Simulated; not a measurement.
**ZrO2: single-point calculation**

ZrO2 (24 atoms in the cell), computed with DFT, PBE, plane waves, PAW.

The structure derives from an entry of the Crystallography Open Database. The run did not end well. Figures and captions count atoms from 1; the log counts them from 0 in places.

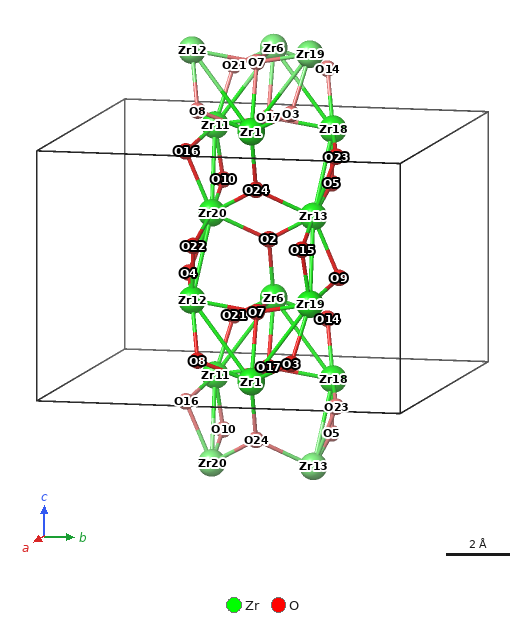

Figure 1. The structure (ball-and-stick view of the cell of the calculation, with the vacuum cut short, seen slightly off an axis; neighbours outside the cell are drawn fainter; atoms are numbered from 1 in the order of the input). An atom can appear more than once, as a periodic image.

Outcome

```csv
quantity,value
outcome,stopped at the time limit
hardware,"4 threads of AMD EPYC (Zen 3), 189 GiB of memory available, shared host"
wall time,3.5 min (CPU time 13 min)
peak memory,3 GiB
```

This input holds a deliberate fault: mixing far too weak (`scf.mixing`). So small a step barely moves the density in each iteration. The run was cut off by its time limit, so the output is incomplete.

Input
```yaml
crystal:
  lattice:
    - [13.2, 0.0, 0.0]
    - [0.0, 12.9, 0.0]
    - [0.0, 0.0, 8.0631099659]
  atoms:
    - { symbol: Zr, position: [0.6143888837, 0.5, 0.0247551246] }
    - { symbol: O, position: [0.4336522003, 0.5, 0.5522839898] }
    - { symbol: O, position: [0.6849272881, 0.6193464285, 0.11880944] }
    - { symbol: O, position: [0.4845264209, 0.3085842586, 0.4207873362] }
    - { symbol: O, position: [0.3461375668, 0.6383049223, 0.7640748273] }
    - { symbol: Zr, position: [0.3856111163, 0.5, 0.3085782087] }
    - { symbol: O, position: [0.55921818, 0.5, 0.2902006158] }
    - { symbol: O, position: [0.6849272881, 0.3806535715, 0.11880944] }
    - { symbol: O, position: [0.4845264209, 0.6914157414, 0.4207873362] }
    - { symbol: O, position: [0.3461375668, 0.3616950777, 0.7640748273] }
    - { symbol: Zr, position: [0.382015455, 0.349931137, -0.0103606527] }
    - { symbol: Zr, position: [0.617984545, 0.349931137, 0.3436939861] }
    - { symbol: Zr, position: [0.5, 0.6295042797, 0.6666666667] }
    - { symbol: O, position: [0.3150727119, 0.6193464285, 0.2145238934] }
    - { symbol: O, position: [0.6538624332, 0.6383049223, 0.569258506] }
    - { symbol: O, position: [0.5154735791, 0.3085842586, 0.9125459971] }
    - { symbol: O, position: [0.44078182, 0.5, 0.0431327176] }
    - { symbol: Zr, position: [0.382015455, 0.650068863, -0.0103606527] }
    - { symbol: Zr, position: [0.617984545, 0.650068863, 0.3436939861] }
    - { symbol: Zr, position: [0.5, 0.3704957203, 0.6666666667] }
    - { symbol: O, position: [0.3150727119, 0.3806535715, 0.2145238934] }
    - { symbol: O, position: [0.6538624332, 0.3616950777, 0.569258506] }
    - { symbol: O, position: [0.5154735791, 0.6914157414, 0.9125459971] }
    - { symbol: O, position: [0.5663477997, 0.5, 0.7810493435] }
basis:
  ecutwfc: 420
kpoints:
  mp_grid: { grid: [1, 1, 4] }
hamiltonian:
  xc: pbe
scf:
  occupations: { method: gaussian, width: 0.05 }
  mixing: { algorithm: anderson, beta: 0.005, ndim: 1 }
  max_iter: 80
output:
  forces: true
  eigenvalues: true
  stress: true
```

Launched with:
```bash
dft run input.yaml --threads 4 --pin off --max-ram 11264MiB --backend cpu --events-out ev --progress --plain --runs-dir out
```

Output
```
Engine: dft, x86_64-unknown-linux-gnu
Pseudopotentials: kind: paw
Pseudopotential: Zr, paw, valence charge 12, recommended cutoff 420 eV (normal), Zr.paw
Pseudopotential: O, paw, valence charge 6, recommended cutoff 420 eV (normal), O.paw
Functional definition: PBE
  parameter kappa = 0.804
  parameter beta = 0.06672455060314922
  exchange = pbe_x(kappa = kappa, mu = beta*pi^2/3)
  correlation = pbe_c(beta = beta)
Crystal: 24 atoms, lattice volume = 1372.986 Å³
Basis set: ecut = 420 eV, 26797 PW (Γ), exchange–correlation on 180×180×108 points (8 copies of the dense FFT grid, shifted against one another)
Bands: 120, of which v1, the nominal top of the filled ones, is band 96 counted from 1 (95 counted from 0)
Symmetry: 4 space group operations
Space group: P2/m (ITA 10), of the structure as read, at distance tolerance 1.1e-4 Å
k-points: 3 of 4
Non-local potential: Zr, projectors of the file, l = 0: 3, l = 1: 2, l = 2: 2, l = 3: 2
Non-local potential: O, projectors of the file, l = 0: 2, l = 1: 2, l = 2: 1
PAW form: soft (Blöchl's): semilocal exchange-correlation on the pseudo side does not see the compensation charge
PAW one-centre angular grid: Zr, 590 points (default); XC on 64 Gauss nodes
PAW one-centre angular grid: O, 110 points (default); XC on 64 Gauss nodes
Initial density: superposition of atomic densities (neutral atoms: chi_scale 0, normalization atom), corrected by the library's trained network
Initial wavefunctions: pseudopotential atomic-orbital guess
Functional: x = pbe(κ = 0.804, μ = 0.2195149727645171), c = pbe(β = 0.06672455060314922)
SCF iter   1: F=—  HF=-42576.556568 eV  |F-HF|=—  |Δ(HF+E_count)|=         —  Δρ=2.86e-3  dr2=8.37e-2  ethr=1.77e-3  ⟨swp⟩=7.3  Hψ=1495  notcnv=0  defer=1
preconditioner: auto → Resta (q_TF=auto, 1.966 Å⁻¹)  ε∞=2.3  [insulator: Δε(μ)=3.434 eV  Ē_g=10.073 eV  σ=0.050 eV  W_gap=1.00  n_scr=184 (ndim 1)  ℏωp=11.3 eV  f_vac=0.705  D(μ)=0.00/eV (n_scr^D=0)  ε∞_Penn≈2.3  vacuum switching on, ρ_ref=7.4e-3 e/Å³]
SCF iter   2: F=—  HF=-42576.564084 eV  |F-HF|=—  |Δ(HF+E_count)|=   7.52e-3  Δρ=2.83e-3  dr2=8.25e-2  ethr=4.36e-5  ⟨swp⟩=3.0  Hψ=720  notcnv=0  defer=7
SCF iter   3: F=—  HF=-42576.563834 eV  |F-HF|=—  |Δ(HF+E_count)|=   2.49e-4  Δρ=2.80e-3  dr2=8.07e-2  ethr=4.30e-5  ⟨swp⟩=1.0  Hψ=313  notcnv=0
automatic band count: iteration 3 solves 111 bands in place of 120: the levels show a gap, and the empty bands left out lie too high to hold charge; the band table lists the bands solved (type scf.n_extra_bands for more)
SCF iter   4: F=—  HF=-42576.563611 eV  |F-HF|=—  |Δ(HF+E_count)|=   2.24e-4  Δρ=2.78e-3  dr2=7.89e-2  ethr=4.20e-5  ⟨swp⟩=1.0  Hψ=313  notcnv=0
SCF iter   5: F=—  HF=-42576.563306 eV  |F-HF|=—  |Δ(HF+E_count)|=   3.04e-4  Δρ=2.75e-3  dr2=7.72e-2  ethr=4.11e-5  ⟨swp⟩=1.0  Hψ=313  notcnv=0
SCF iter   6: F=—  HF=-42576.563144 eV  |F-HF|=—  |Δ(HF+E_count)|=   1.62e-4  Δρ=2.73e-3  dr2=7.55e-2  ethr=4.02e-5  ⟨swp⟩=1.0  Hψ=313  notcnv=0
SCF iter   7: F=—  HF=-42576.562871 eV  |F-HF|=—  |Δ(HF+E_count)|=   2.73e-4  Δρ=2.70e-3  dr2=7.38e-2  ethr=3.93e-5  ⟨swp⟩=1.0  Hψ=313  notcnv=0
SCF iter   8: F=—  HF=-42576.562699 eV  |F-HF|=—  |Δ(HF+E_count)|=   1.72e-4  Δρ=2.68e-3  dr2=7.22e-2  ethr=3.84e-5  ⟨swp⟩=1.0  Hψ=313  notcnv=0
SCF iter   9: F=—  HF=-42576.562472 eV  |F-HF|=—  |Δ(HF+E_count)|=   2.27e-4  Δρ=2.65e-3  dr2=7.06e-2  ethr=3.76e-5  ⟨swp⟩=1.0  Hψ=313  notcnv=0
SCF iter  10: F=—  HF=-42576.562364 eV  |F-HF|=—  |Δ(HF+E_count)|=   1.08e-4  Δρ=2.63e-3  dr2=6.91e-2  ethr=3.68e-5  ⟨swp⟩=1.0  Hψ=313  notcnv=0
SCF iter  11: F=—  HF=-42576.562192 eV  |F-HF|=—  |Δ(HF+E_count)|=   1.72e-4  Δρ=2.61e-3  dr2=6.76e-2  ethr=3.60e-5  ⟨swp⟩=1.0  Hψ=313  notcnv=0
SCF iter  12: F=—  HF=-42576.562062 eV  |F-HF|=—  |Δ(HF+E_count)|=   1.30e-4  Δρ=2.58e-3  dr2=6.62e-2  ethr=3.52e-5  ⟨swp⟩=1.0  Hψ=313  notcnv=0
SCF iter  13: F=—  HF=-42576.561901 eV  |F-HF|=—  |Δ(HF+E_count)|=   1.61e-4  Δρ=2.56e-3  dr2=6.48e-2  ethr=3.45e-5  ⟨swp⟩=1.0  Hψ=313  notcnv=0
SCF iter  14: F=—  HF=-42576.561741 eV  |F-HF|=—  |Δ(HF+E_count)|=   1.60e-4  Δρ=2.54e-3  dr2=6.34e-2  ethr=3.37e-5  ⟨swp⟩=1.0  Hψ=313  notcnv=0
SCF iter  15: F=—  HF=-42576.561642 eV  |F-HF|=—  |Δ(HF+E_count)|=   9.95e-5  Δρ=2.52e-3  dr2=6.21e-2  ethr=3.30e-5  ⟨swp⟩=1.0  Hψ=313  notcnv=0
SCF iter  16: F=—  HF=-42576.561512 eV  |F-HF|=—  |Δ(HF+E_count)|=   1.30e-4  Δρ=2.50e-3  dr2=6.08e-2  ethr=3.23e-5  ⟨swp⟩=1.0  Hψ=313  notcnv=0
SCF iter  17: F=—  HF=-42576.561405 eV  |F-HF|=—  |Δ(HF+E_count)|=   1.07e-4  Δρ=2.48e-3  dr2=5.95e-2  ethr=3.17e-5  ⟨swp⟩=1.0  Hψ=313  notcnv=0
SCF iter  18: F=—  HF=-42576.561211 eV  |F-HF|=—  |Δ(HF+E_count)|=   1.94e-4  Δρ=2.46e-3  dr2=5.83e-2  ethr=3.10e-5  ⟨swp⟩=1.0  Hψ=313  notcnv=0
SCF iter  19: F=—  HF=-42576.561166 eV  |F-HF|=—  |Δ(HF+E_count)|=   4.56e-5  Δρ=2.44e-3  dr2=5.71e-2  ethr=3.04e-5  ⟨swp⟩=1.0  Hψ=313  notcnv=0
SCF iter  20: F=—  HF=-42576.561066 eV  |F-HF|=—  |Δ(HF+E_count)|=   9.97e-5  Δρ=2.42e-3  dr2=5.60e-2  ethr=2.98e-5  ⟨swp⟩=1.0  Hψ=313  notcnv=0
SCF iter  21: F=—  HF=-42576.560978 eV  |F-HF|=—  |Δ(HF+E_count)|=   8.82e-5  Δρ=2.40e-3  dr2=5.49e-2  ethr=2.92e-5  ⟨swp⟩=1.0  Hψ=313  notcnv=0
SCF iter  22: F=—  HF=-42576.560883 eV  |F-HF|=—  |Δ(HF+E_count)|=   9.45e-5  Δρ=2.38e-3  dr2=5.38e-2  ethr=2.86e-5  ⟨swp⟩=1.0  Hψ=313  notcnv=0
SCF iter  23: F=—  HF=-42576.560803 eV  |F-HF|=—  |Δ(HF+E_count)|=   8.00e-5  Δρ=2.36e-3  dr2=5.27e-2  ethr=2.80e-5  ⟨swp⟩=1.0  Hψ=313  notcnv=0
SCF iter  24: F=—  HF=-42576.560749 eV  |F-HF|=—  |Δ(HF+E_count)|=   5.39e-5  Δρ=2.34e-3  dr2=5.16e-2  ethr=2.74e-5  ⟨swp⟩=1.0  Hψ=313  notcnv=0
SCF iter  25: F=—  HF=-42576.560673 eV  |F-HF|=—  |Δ(HF+E_count)|=   7.68e-5  Δρ=2.32e-3  dr2=5.06e-2  ethr=2.69e-5  ⟨swp⟩=1.0  Hψ=313  notcnv=0
SCF iter  26: F=—  HF=-42576.560604 eV  |F-HF|=—  |Δ(HF+E_count)|=   6.82e-5  Δρ=2.30e-3  dr2=4.96e-2  ethr=2.64e-5  ⟨swp⟩=1.0  Hψ=313  notcnv=0
SCF iter  27: F=—  HF=-42576.560551 eV  |F-HF|=—  |Δ(HF+E_count)|=   5.36e-5  Δρ=2.29e-3  dr2=4.87e-2  ethr=2.59e-5  ⟨swp⟩=1.0  Hψ=313  notcnv=0
SCF iter  28: F=—  HF=-42576.560492 eV  |F-HF|=—  |Δ(HF+E_count)|=   5.89e-5  Δρ=2.27e-3  dr2=4.77e-2  ethr=2.54e-5  ⟨swp⟩=1.0  Hψ=313  notcnv=0
SCF iter  29: F=—  HF=-42576.560437 eV  |F-HF|=—  |Δ(HF+E_count)|=   5.51e-5  Δρ=2.25e-3  dr2=4.68e-2  ethr=2.49e-5  ⟨swp⟩=1.0  Hψ=313  notcnv=0
SCF iter  30: F=—  HF=-42576.560402 eV  |F-HF|=—  |Δ(HF+E_count)|=   3.46e-5  Δρ=2.23e-3  dr2=4.59e-2  ethr=2.44e-5  ⟨swp⟩=1.0  Hψ=313  notcnv=0
SCF iter  31: F=—  HF=-42576.560743 eV  |F-HF|=—  |Δ(HF+E_count)|=   3.41e-4  Δρ=2.22e-3  dr2=4.50e-2  ethr=5.21e-7  ⟨swp⟩=14.0  Hψ=1734  notcnv=0
Mixer restart at iter 31: flushing history
automatic band count: iteration 31 solves 120 bands in place of 111: the mixing has stalled, and the SCF is to minimise its free energy, so it keeps every band
iteration 31: the SCF's residuals had fallen too slowly under its mixing. It goes on by minimising its free energy, and can end on another state than longer mixing would; under `scf.algorithm: density_mixing` no SCF does so, but by `scf.convergence.dm_fallback`
SCF iter  32: F=—  HF=-42576.582159 eV  |F-HF|=—  |Δ(HF+E_count)|=   2.14e-2  Δρ=1.39e-3  dr2=2.64e-2  ethr=5.21e-7  ⟨swp⟩=16.7  Hψ=3292  notcnv=0
SCF iter  33: F=—  HF=-42576.574580 eV  |F-HF|=—  |Δ(HF+E_count)|=   7.58e-3  Δρ=1.92e-4  dr2=1.68e-3  ethr=5.21e-7  ⟨swp⟩=11.0  Hψ=2276  notcnv=0
SCF iter  34: F=—  HF=-42576.574180 eV  |F-HF|=—  |Δ(HF+E_count)|=   4.01e-4  Δρ=1.16e-4  dr2=1.92e-4  ethr=5.21e-7  ⟨swp⟩=8.0  Hψ=1592  notcnv=0
SCF iter  35: F=—  HF=-42576.574132 eV  |F-HF|=—  |Δ(HF+E_count)|=   4.75e-5  Δρ=2.38e-5  dr2=1.27e-5  ethr=1.00e-7  ⟨swp⟩=5.7  Hψ=1168  notcnv=0
SCF iter  36: F=—  HF=-42576.574129 eV  |F-HF|=—  |Δ(HF+E_count)|=   3.04e-6  Δρ=9.82e-6  dr2=1.63e-6  ethr=6.63e-9  ⟨swp⟩=3.0  Hψ=1116  notcnv=0
```

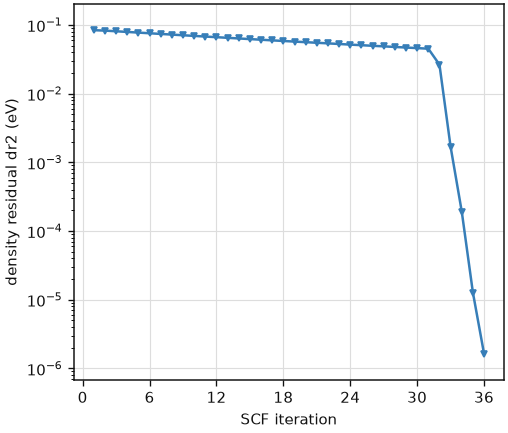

Figure 2. Convergence of the self-consistent field: density residual dr2 against the SCF iteration. The run ended after 36 iterations.
